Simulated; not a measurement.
Geometry relaxation of HfS2

System: HfS2 (P-3m1, 3 atoms in the cell).
Method: DFT PBE+D3(BJ), scalar-relativistic, plane waves, PAW, no spin polarisation.

The structure derives from a Materials Project entry.

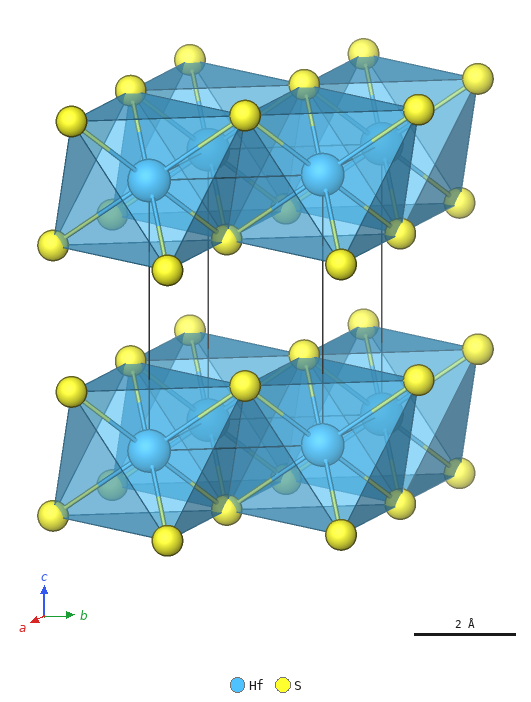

Figure 1. The starting structure (polyhedral view of the cell of the calculation, seen slightly off an axis; polyhedra are completed across the faces of the cell).

Results in brief:

- outcome: converged
- space group (tolerance 0.01 Å): P-3m1 (164)
- electrons treated: 38
- free energy: −17531.0912 eV
- Fermi energy: 11.752 eV
- gap on the k-point mesh: 0.39 eV
- pressure: 4.57 GPa
- final volume: 59.14 Å³
- largest force (length of the vector) at the end: 0.004 eV/Å
- final cell: a = 3.538 Å, b = 3.538 Å, c = 5.456 Å, α = 90.00°, β = 90.00°, γ = 120.00°
- hardware: 1 thread of Intel Xeon (Granite Rapids), 192 GiB of memory available, shared host
- wall time: 10 s
- peak memory: 0.41 GiB

Remarks:

Spin–orbit coupling is left out, which matters for Hf.

The input:
```yaml
crystal:
  lattice:
    - [3.5249147454, 0.0, 0.0]
    - [-1.7624573727, 3.0526657157, 0.0]
    - [0.0, 0.0, 5.4962032544]
  atoms:
    - { symbol: Hf, position: [0.0, 0.0, 0.0] }
    - { symbol: S, position: [0.6666666667, 0.3333333333, 0.7364652689] }
    - { symbol: S, position: [0.3333333333, 0.6666666667, 0.2635347311] }
basis:
  ecutwfc: 420
kpoints:
  mp_grid: { grid: [9, 9, 6] }
hamiltonian:
  xc: pbe
  dispersion: d3bj
scf:
  occupations: { method: gaussian, width: 0.02 }
output:
  forces: true
  stress: true
  eigenvalues: true
relax:
  adjacent_minimum: "off"
  f_tol: 0.01
  max_steps: 30
  cell: { stress_tol: 0.1, fix: [volume] }
```

Command:
```bash
dft run input.yaml --threads 1 --pin off --max-ram 2560MiB --backend cpu --events-out ev --progress --plain --runs-dir out
```

The program's output:
```
Engine: dft, x86_64-unknown-linux-gnu
Pseudopotentials: kind: paw
Pseudopotential: Hf, paw, valence charge 26, recommended cutoff 420 eV (normal), Hf.paw
Pseudopotential: S, paw, valence charge 6, recommended cutoff 420 eV (normal), S.paw
Functional definition: PBE
  parameter kappa = 0.804
  parameter beta = 0.06672455060314922
  exchange = pbe_x(kappa = kappa, mu = beta*pi^2/3)
  correlation = pbe_c(beta = beta)
Crystal: 3 atoms, lattice volume = 59.141 Å³
Basis set: ecut = 420 eV, 1141 PW (Γ), exchange–correlation on 48×48×80 points (8 copies of the dense FFT grid, shifted against one another)
Bands: 23, of which v1, the nominal top of the filled ones, is band 19 counted from 1 (18 counted from 0)
Symmetry: 12 space group operations
Space group: P-3m1 (ITA 164), of the structure as read, at distance tolerance 3.9e-5 Å
k-points: 62 of 486
Non-local potential: Hf, projectors of the file, l = 0: 3, l = 1: 2, l = 2: 2, l = 3: 3
Non-local potential: S, projectors of the file, l = 0: 2, l = 1: 2, l = 2: 2
PAW form: soft (Blöchl's): semilocal exchange-correlation on the pseudo side does not see the compensation charge
PAW one-centre angular grid: Hf, 590 points (default); XC on 64 Gauss nodes
PAW one-centre angular grid: S, 110 points (default); XC on 64 Gauss nodes
Initial density: superposition of atomic densities (neutral atoms: chi_scale 0, normalization atom), corrected by the library's trained network
Initial wavefunctions: pseudopotential atomic-orbital guess
Functional: x = pbe(κ = 0.804, μ = 0.2195149727645171), c = pbe(β = 0.06672455060314922)
SCF iter   1: F=—  HF=-17531.079516 eV  |F-HF|=—  |Δ(HF+E_count)|=         —  Δρ=1.71e-3  dr2=2.05e-3  ethr=1.77e-3  ⟨swp⟩=6.0  Hψ=6273  notcnv=0
preconditioner: auto → Resta (q_TF=auto, 2.534 Å⁻¹)  ε∞=6.0  [insulator: Δε(μ)=0.512 eV  Ē_g=11.868 eV  σ=0.020 eV  W_gap=1.00  n_scr=22 (ndim 8)  ℏωp=26.4 eV  f_vac=0.019  D(μ)=0.00/eV (n_scr^D=0)  ε∞_Penn≈6.0]
SCF iter   2: F=—  HF=-17531.078482 eV  |F-HF|=—  |Δ(HF+E_count)|=   1.03e-3  Δρ=9.64e-4  dr2=2.75e-4  ethr=5.39e-6  ⟨swp⟩=2.4  Hψ=3009  notcnv=0
SCF iter   3: F=—  HF=-17531.078750 eV  |F-HF|=—  |Δ(HF+E_count)|=   2.68e-4  Δρ=3.82e-4  dr2=6.76e-5  ethr=7.24e-7  ⟨swp⟩=2.0  Hψ=2283  notcnv=0
SCF iter   4: F=—  HF=-17531.078710 eV  |F-HF|=—  |Δ(HF+E_count)|=   4.00e-5  Δρ=1.30e-4  dr2=1.01e-5  ethr=1.78e-7  ⟨swp⟩=2.0  Hψ=2593  notcnv=0
SCF iter   5: F=—  HF=-17531.078708 eV  |F-HF|=—  |Δ(HF+E_count)|=   2.44e-6  Δρ=4.71e-5  dr2=2.52e-6  ethr=2.66e-8  ⟨swp⟩=2.0  Hψ=2461  notcnv=0
SCF iter   6: F=—  HF=-17531.078710 eV  |F-HF|=—  |Δ(HF+E_count)|=   2.03e-6  Δρ=1.38e-5  dr2=1.94e-7  ethr=6.63e-9  ⟨swp⟩=2.1  Hψ=2239  notcnv=0
SCF iter   7: F=-17531.078710 eV  HF=-17531.078710 eV  |F-HF|=4.94e-9  |Δ(HF+E_count)|=   2.47e-7  Δρ=2.71e-6  dr2=7.06e-9  ethr=2.63e-10  ⟨swp⟩=4.5  Hψ=5307  notcnv=0
SCF 1 converged in 7 iterations: F = -17531.078710 eV  dr2 = 7.06e-9
  greatest PAW one-centre occupation: 0.999 electrons in one spin orbital (limit 2), on the Hf atom at site 0 (counted from 0), in its partial waves of l = 0
relax step   1: F+E_penalty+E_count = -17531.07871021 eV  Δ(F+E_penalty+E_count) = +0.000e0 eV  max|allowed force component| = 4.112e-1 eV/Å  Δτ_max = 0.0000 Å  P = +6.665 GPa  Ω = 59.141 Å³  fix = [volume]  reactions: volume +6.665 GPa  (7 SCF iters, dr2 threshold 1.00e-7 eV, accepted)
Initial density: handed on by an earlier stage of this run
Initial wavefunctions: those handed on with the density
iter 1 solved again at ethr=1.11e-5 eV; its pass at ethr=3.10e-3 eV (dr2=4.21e-3 eV) is discarded
SCF iter   1: F=—  HF=-17531.079594 eV  |F-HF|=—  |Δ(HF+E_count)|=         —  Δρ=2.39e-3  dr2=4.16e-3  ethr=1.11e-5  ⟨swp⟩=1.5  Hψ=8507  notcnv=0
preconditioner: auto → Resta (q_TF=auto, 2.534 Å⁻¹)  ε∞=6.0  [insulator: Δε(μ)=0.298 eV  Ē_g=11.819 eV  σ=0.020 eV  W_gap=1.00  n_scr=22 (ndim 8)  ℏωp=26.4 eV  f_vac=0.013  D(μ)=0.00/eV (n_scr^D=0)  ε∞_Penn≈6.0]
SCF iter   2: F=—  HF=-17531.078917 eV  |F-HF|=—  |Δ(HF+E_count)|=   6.76e-4  Δρ=1.24e-3  dr2=8.64e-4  ethr=1.09e-5  ⟨swp⟩=1.8  Hψ=1531  notcnv=0
SCF iter   3: F=—  HF=-17531.078775 eV  |F-HF|=—  |Δ(HF+E_count)|=   1.43e-4  Δρ=4.19e-4  dr2=1.36e-4  ethr=2.27e-6  ⟨swp⟩=2.2  Hψ=2495  notcnv=0
SCF iter   4: F=—  HF=-17531.078764 eV  |F-HF|=—  |Δ(HF+E_count)|=   1.09e-5  Δρ=1.62e-4  dr2=2.06e-5  ethr=3.58e-7  ⟨swp⟩=2.0  Hψ=2549  notcnv=0
SCF iter   5: F=—  HF=-17531.078762 eV  |F-HF|=—  |Δ(HF+E_count)|=   1.97e-6  Δρ=6.98e-5  dr2=3.66e-6  ethr=5.43e-8  ⟨swp⟩=2.3  Hψ=2356  notcnv=0
SCF iter   6: F=-17531.078763 eV  HF=-17531.078763 eV  |F-HF|=6.60e-8  |Δ(HF+E_count)|=   1.46e-6  Δρ=1.01e-5  dr2=6.23e-8  ethr=7.89e-10  ⟨swp⟩=3.4  Hψ=5965  notcnv=0
SCF 2 converged in 6 iterations: F = -17531.078763 eV  dr2 = 6.23e-8
relax step   2: F+E_penalty+E_count = -17531.07876316 eV  Δ(F+E_penalty+E_count) = -5.295e-5 eV  max|allowed force component| = 4.149e-1 eV/Å  Δτ_max = 0.0596 Å  P = +2.687 GPa  Ω = 59.141 Å³  energy of the carried Pulay correction = -1.719e-18 eV  fix = [volume]  reactions: volume +2.687 GPa  (6 SCF iters, dr2 threshold 3.00e-7 eV, accepted)
Basis set: ecut = 420 eV, 1129 PW (Γ), exchange–correlation on 48×48×80 points (8 copies of the dense FFT grid, shifted against one another)
iter 1 solved again at ethr=1.98e-6 eV; its pass at ethr=3.10e-3 eV (dr2=7.54e-4 eV) is discarded
SCF iter   1: F=—  HF=-17531.091381 eV  |F-HF|=—  |Δ(HF+E_count)|=         —  Δρ=1.14e-3  dr2=8.59e-4  ethr=1.98e-6  ⟨swp⟩=2.1  Hψ=8349  notcnv=0
preconditioner: auto → Resta (q_TF=auto, 2.534 Å⁻¹)  ε∞=6.0  [insulator: Δε(μ)=0.386 eV  Ē_g=11.843 eV  σ=0.020 eV  W_gap=1.00  n_scr=22 (ndim 8)  ℏωp=26.4 eV  f_vac=0.016  D(μ)=0.00/eV (n_scr^D=0)  ε∞_Penn≈6.0]
SCF iter   2: F=—  HF=-17531.091241 eV  |F-HF|=—  |Δ(HF+E_count)|=   1.39e-4  Δρ=6.07e-4  dr2=2.07e-4  ethr=1.98e-6  ⟨swp⟩=1.9  Hψ=1574  notcnv=0
SCF iter   3: F=—  HF=-17531.091195 eV  |F-HF|=—  |Δ(HF+E_count)|=   4.68e-5  Δρ=2.02e-4  dr2=3.35e-5  ethr=5.45e-7  ⟨swp⟩=2.0  Hψ=2355  notcnv=0
SCF iter   4: F=—  HF=-17531.091180 eV  |F-HF|=—  |Δ(HF+E_count)|=   1.51e-5  Δρ=7.69e-5  dr2=4.69e-6  ethr=8.81e-8  ⟨swp⟩=2.0  Hψ=2572  notcnv=0
SCF iter   5: F=—  HF=-17531.091180 eV  |F-HF|=—  |Δ(HF+E_count)|=   3.79e-9  Δρ=3.34e-5  dr2=8.28e-7  ethr=1.23e-8  ⟨swp⟩=2.0  Hψ=2046  notcnv=0
SCF iter   6: F=-17531.091180 eV  HF=-17531.091180 eV  |F-HF|=1.35e-8  |Δ(HF+E_count)|=   3.47e-7  Δρ=4.76e-6  dr2=1.17e-8  ethr=7.89e-10  ⟨swp⟩=5.1  Hψ=6269  notcnv=0
SCF 3 converged in 6 iterations: F = -17531.091180 eV  dr2 = 1.17e-8
relax step   3: F+E_penalty+E_count = -17531.09117999 eV  Δ(F+E_penalty+E_count) = -1.242e-2 eV  max|allowed force component| = 4.027e-3 eV/Å  Δτ_max = 0.0296 Å  P = +4.573 GPa  Ω = 59.141 Å³  energy of the carried Pulay correction = -8.593e-18 eV  fix = [volume]  reactions: volume +4.573 GPa  (6 SCF iters, dr2 threshold 3.00e-7 eV, accepted)
Initial wavefunctions: pseudopotential atomic-orbital guess (no wavefunctions were taken with the density)
iter 1 solved again at ethr=2.46e-7 eV; its pass at ethr=3.10e-3 eV (dr2=9.34e-5 eV) is discarded
SCF iter   1: F=—  HF=-17531.091195 eV  |F-HF|=—  |Δ(HF+E_count)|=         —  Δρ=6.61e-6  dr2=1.48e-8  ethr=2.46e-7  ⟨swp⟩=3.0  Hψ=9908  notcnv=0
eigensolver tolerance schedule: the retry pair's looser diagonalisation over-reported the residual by 6325.49 of it (diagonalisation noise at 1.01 of the residual, at the tolerance the schedule requests for it); recorded, not acted on — ethr = c·dr2/N_el stays at c = 1.0e-1
preconditioner: auto → Resta (q_TF=auto, 2.534 Å⁻¹)  ε∞=6.0  [insulator: Δε(μ)=0.387 eV  Ē_g=11.844 eV  σ=0.020 eV  W_gap=1.00  n_scr=22 (ndim 8)  ℏωp=26.4 eV  f_vac=0.016  D(μ)=0.00/eV (n_scr^D=0)  ε∞_Penn≈6.0]
SCF iter   2: F=—  HF=-17531.091180 eV  |F-HF|=—  |Δ(HF+E_count)|=   1.48e-5  Δρ=4.30e-6  dr2=7.02e-9  ethr=3.88e-11  ⟨swp⟩=3.0  Hψ=3190  notcnv=0
SCF iter   3: F=—  HF=-17531.091180 eV  |F-HF|=—  |Δ(HF+E_count)|=   1.37e-8  Δρ=1.75e-6  dr2=2.08e-9  ethr=1.85e-11  ⟨swp⟩=2.0  Hψ=2327  notcnv=0
SCF iter   4: F=—  HF=-17531.091180 eV  |F-HF|=—  |Δ(HF+E_count)|=   2.42e-9  Δρ=6.19e-7  dr2=3.74e-10  ethr=5.49e-12  ⟨swp⟩=2.0  Hψ=2604  notcnv=0
SCF iter   5: F=-17531.091180 eV  HF=-17531.091180 eV  |F-HF|=6.91e-11  |Δ(HF+E_count)|=  2.22e-10  Δρ=3.07e-7  dr2=8.28e-11  ethr=1.00e-12  ⟨swp⟩=4.0  Hψ=5165  notcnv=0
SCF 4 converged in 5 iterations: F = -17531.091180 eV  dr2 = 8.28e-11
relax step   4: F+E_penalty+E_count = -17531.09118040 eV  Δ(F+E_penalty+E_count) = -4.126e-7 eV  max|allowed force component| = 4.057e-3 eV/Å  Δτ_max = 0.0000 Å  P = +4.572 GPa  Ω = 59.141 Å³  fix = [volume]  reactions: volume +4.572 GPa  stress off target by 5.08e-2 GPa on what of the cell is left free  SCF on the basis re-selected at this cell (its energy is not comparable with the rows above)  (5 SCF iters)
```

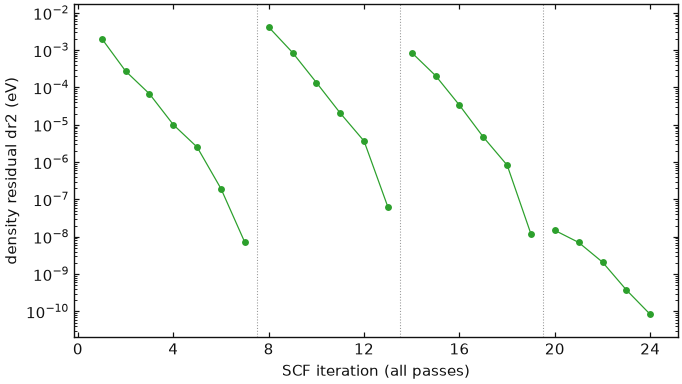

Figure 2. Convergence of the self-consistent field: density residual dr2 against the SCF iteration. The dotted lines part the SCF passes of the relaxation: geometry steps, rejected trials and re-solves on a re-selected basis. The passes take 7, 6, 6 and 5 iterations.

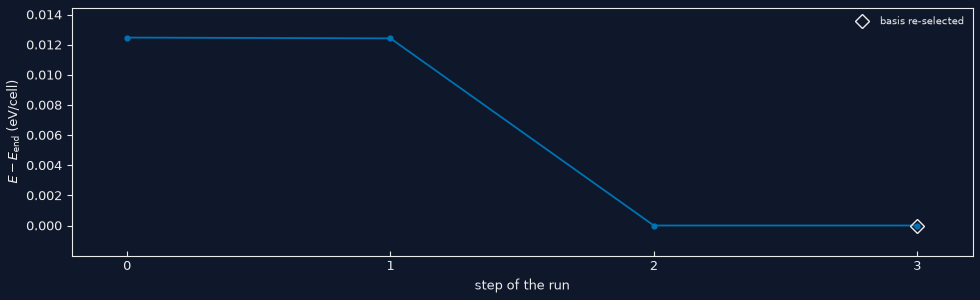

Figure 3. Progress of the relaxation, step by step (the first geometry is step 0 here and step 1 in the log).

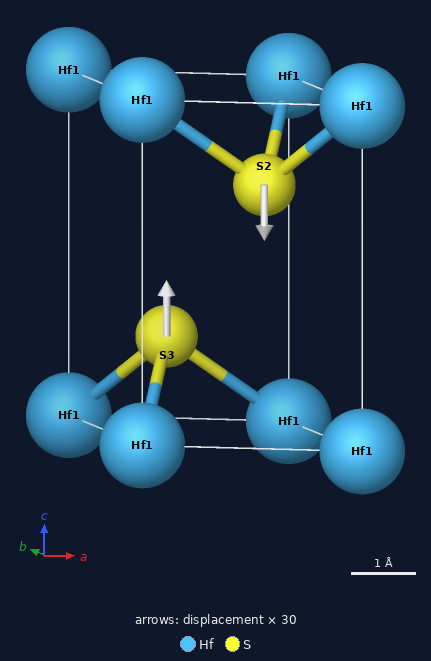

Figure 4. The starting structure with the displacements (without the part carried along by the change of the cell) as white arrows, magnified 30 times (ball-and-stick view of the cell of the calculation, seen slightly off an axis). Over 2 geometry steps the energy falls by 12.5 meV per cell of the calculation. The largest force component goes from 0.41 to 0.0041 eV/Å. Pressure: 6.67 GPa at the start and 4.57 GPa at the end. The largest moves relative to the cell, 0.030 Å, are those of S2 and S3. Hf stays in place. The drawn cell changes at constant volume: a = b 3.525 → 3.538 Å (+0.4 %), c 5.496 → 5.456 Å (−0.7 %). Among the contacts that change: Hf1–S2 2.498 → 2.515 Å. The space group stays P-3m1 (No. 164). A last SCF at the same geometry on a re-selected plane-wave basis shifts the energy by next to nothing (0.0 meV per cell of the calculation). (Atoms are counted from 1 in the order of the input.)

```
basis re-selected at this cell: Δ(F+E_penalty+E_count) = -4.126e-7 eV, ΔP = -0.001 GPa vs the last step (what re-selecting the basis moved, of the pressure what is left beyond the Pulay correction that the steps carried, after the strain that the cell walked since its last selection, with what the two solves' SCF thresholds leave and, on support functions, any second-order correction that the steps lacked; it is no measure of the basis error at this ecutwfc). This SCF's stress stands 5.08e-2 GPa from its target on what of the cell is left free (relax.cell.stress_tol is 1.00e-1 GPa) and its largest allowed force component is 4.06e-3 eV/Å (relax.f_tol is 1.00e-2 eV/Å): within both
SCF converged after 5 iterations
Free energy (F): -17531.091180 eV
Harris-Foulkes:  -17531.091180 eV  (|F-HF|=6.91e-11)
Internal energy: -17531.091180 eV  (E = F + TS)
E sigma→0 (E₀):  -17531.091180 eV
Fermi energy:    11.752470 eV
--- Per-component energies (eV) ---
  E_band       = -131.062799
  E_kinetic    = 638.609095
  E_local      = -7545.400513  (includes V_loc(G=0)·N_el)
  E_nonlocal   = -1186.378508
  E_hartree    = 3495.659516
  E_xc         = -495.711051
  E_vxc        = -443.002616  (∫ρ·V_xc dr)
  E_paw        = -8128.079988  (= ΣΔE_a)
  E_vpaw       = 1413.790384  (= ΣTr[D̂ρ^β])
  E_aug_tail   = 0.000002  (compensation charges beyond the density's cutoff)
  E_ewald      = -4308.655297
  E_disp       = -1.134437  (pairwise vdW)
  E_smearing   = -0.000000  (= −TS)
  E_closure    = -0.000000  (closes the sum)
  Σ components = -17531.091180   (vs F -17531.091180, Δ=0.00e0)
--- Forces (eV/Å), atoms counted from 1 ---
  atom   1  Hf    -0.00000000    -0.00000000    -0.00000000
  atom   2  S     -0.00000000     0.00000000     0.00405667
  atom   3  S      0.00000000    -0.00000000    -0.00405667
  max |Σ_I F_I| component: 9.25e-18 eV/Å
--- Stress (GPa, compression-positive) ---
        4.546287      -0.000000       0.000000
        0.000000       4.546287       0.000000
        0.000000       0.000000       4.622514
  P = ⅓ Tr σ = 4.5717 GPa (45.717 kbar)
--- Band table (eV; the first three rows and the last of 62) ---
  k-point 0: bands = ["-50.7607", "-19.4872", "-19.3512", "-19.3512", "-2.5350", "-0.9422", "-0.7117", "-0.6961", "-0.6961", "-0.6802", "-0.6802", "-0.6712", "-0.0711", "5.6005", "8.2436", "8.2436", "11.1251", "11.1251", "11.5600", "13.1079", "13.1079", "13.5436", "16.1710"]
  k-point 1: bands = ["-50.7607", "-19.4875", "-19.3512", "-19.3512", "-2.4384", "-0.9879", "-0.7118", "-0.6961", "-0.6961", "-0.6802", "-0.6802", "-0.6712", "-0.2239", "5.9371", "8.2702", "8.2702", "10.8947", "11.0327", "11.0327", "13.0810", "13.0810", "13.7385", "16.3839"]
  k-point 2: bands = ["-50.7607", "-19.4881", "-19.3512", "-19.3512", "-2.1747", "-1.1861", "-0.7120", "-0.6962", "-0.6962", "-0.6801", "-0.6801", "-0.6712", "-0.4731", "6.7902", "8.3267", "8.3267", "9.6421", "10.8550", "10.8550", "13.0256", "13.0256", "13.8879", "16.8584"]
  k-point 61: bands = ["-50.7499", "-19.5296", "-19.5296", "-19.4282", "-0.9195", "-0.9195", "-0.7045", "-0.6957", "-0.6898", "-0.6898", "-0.6767", "-0.3953", "-0.3953", "6.9318", "6.9318", "7.3658", "8.3264", "9.2427", "9.2427", "14.0919", "14.2987", "14.2987", "17.8662"]
--- Relaxed structure (3 steps of the walk, 3 accepted, 1 SCFs on fresh bases) ---
  F+E_penalty+E_count = -17531.09118040 eV   max|allowed force component| = 4.057e-3 eV/Å   (the final SCF, on the basis selected at the relaxed cell)
  cell:  # Å, volume = 59.1413 Å³
    - [3.5377528643275915, 0.0, 0.0]
    - [-1.7688764321637958, 3.0637838528188572, 1.5090009653757182e-34]
    - [0.0, 2.7168962438789317e-34, 5.456385389907723]
  atoms:
    - { symbol: Hf, position: [1.3849121981871308e-35, 0.0, 0.0] }
    - { symbol: S, position: [0.6666666666666665, 0.33333333333333326, 0.7309945170317349] }
    - { symbol: S, position: [0.33333333333333326, 0.6666666666666665, 0.2690054829682653] }
```

Trajectory as extended XYZ (Å, eV, eV/Å), 4 frames, from step=1 to step=4:
```
3
Lattice="3.5249 0.0000 0.0000 -1.7625 3.0527 0.0000 0.0000 0.0000 5.4962" Properties=species:S:1:pos:R:3:forces:R:3 step=1 energy=-17531.07871 pressure_GPa=6.67
Hf    0.0000    0.0000    0.0000    0.0000   0.0000   0.0000
S     1.7625    1.0176    4.0478    0.0000   0.0000  -0.4112
S     0.0000    2.0351    1.4484    0.0000   0.0000   0.4112
3
Lattice="3.5461 0.0000 0.0000 -1.7730 3.0710 0.0000 0.0000 0.0000 5.4308" Properties=species:S:1:pos:R:3:forces:R:3 step=2 energy=-17531.07876 pressure_GPa=2.69
Hf    0.0000    0.0000    0.0000    0.0000   0.0000   0.0000
S     1.7730    1.0237    3.9407    0.0000   0.0000   0.4149
S     0.0000    2.0473    1.4901    0.0000   0.0000  -0.4149
3
Lattice="3.5378 0.0000 0.0000 -1.7689 3.0638 0.0000 0.0000 0.0000 5.4564" Properties=species:S:1:pos:R:3:forces:R:3 step=3 energy=-17531.09118 pressure_GPa=4.57
Hf    0.0000    0.0000    0.0000    0.0000   0.0000   0.0000
S     1.7689    1.0213    3.9886    0.0000   0.0000   0.0040
S     0.0000    2.0425    1.4678    0.0000   0.0000  -0.0040
3
Lattice="3.5378 0.0000 0.0000 -1.7689 3.0638 0.0000 0.0000 0.0000 5.4564" Properties=species:S:1:pos:R:3:forces:R:3 step=4 energy=-17531.09118 pressure_GPa=4.57
Hf    0.0000    0.0000    0.0000    0.0000   0.0000   0.0000
S     1.7689    1.0213    3.9886    0.0000   0.0000   0.0041
S     0.0000    2.0425    1.4678    0.0000   0.0000  -0.0041
```
